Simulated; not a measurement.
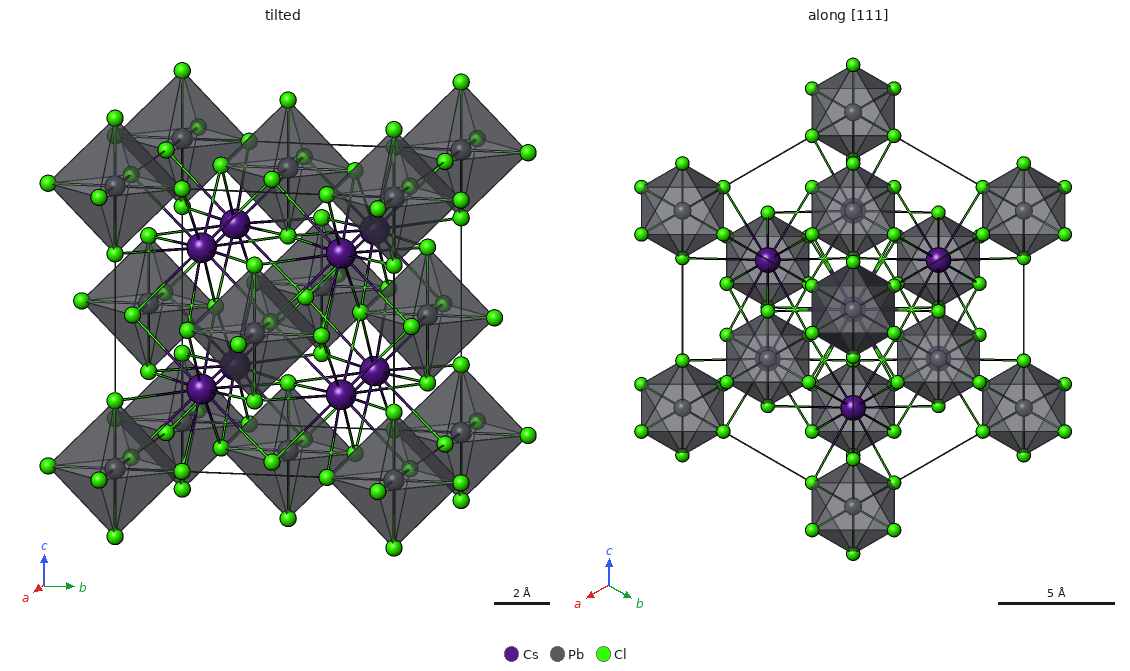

Polyhedral representation of a periodic structure, projected slightly off an axis and along [111]. Atoms at the boundary of the conventional unit cell (the box) are drawn once for each face, edge or corner they touch. A few atoms beyond the faces are included. Cell: a = 10.432 Å, b = 10.432 Å, c = 10.432 Å, α = 90.00°, β = 90.00°, γ = 90.00°.

Description:

- The solid is Cs2PbCl6.
- The space group is Fm-3m (No. 225); the lattice is face-centred cubic.
- One cell contains 8 Cs, 4 Pb, 24 Cl, 36 atoms in all.
- The polyhedra are PbCl6 octahedra; they share no atoms with one another.
- Cs bonds to twelve Cl in a cuboctahedral arrangement at about 3.7 Å. Each Pb has six Cl in an octahedral arrangement at about 2.5 Å. The neighbours of Cl are four Cs and one Pb in a distorted square pyramidal arrangement (about 3.7 Å to Cs, 2.5 Å to Pb).
- With all bonds counted the structure is a three-dimensional framework. Leaving out the bonds to Cs, what remains is separate PbCl6 groups.

About the cell: it is a structure as deposited in the Crystallography Open Database, scaled to 100.5 % of the listed volume, and it is unrelaxed. A calculation with the program used it as input.

Run time: the run behind this (9 atoms in its input) needed 46 s of wall time on 2 threads (processor not recorded). The program was a development build.
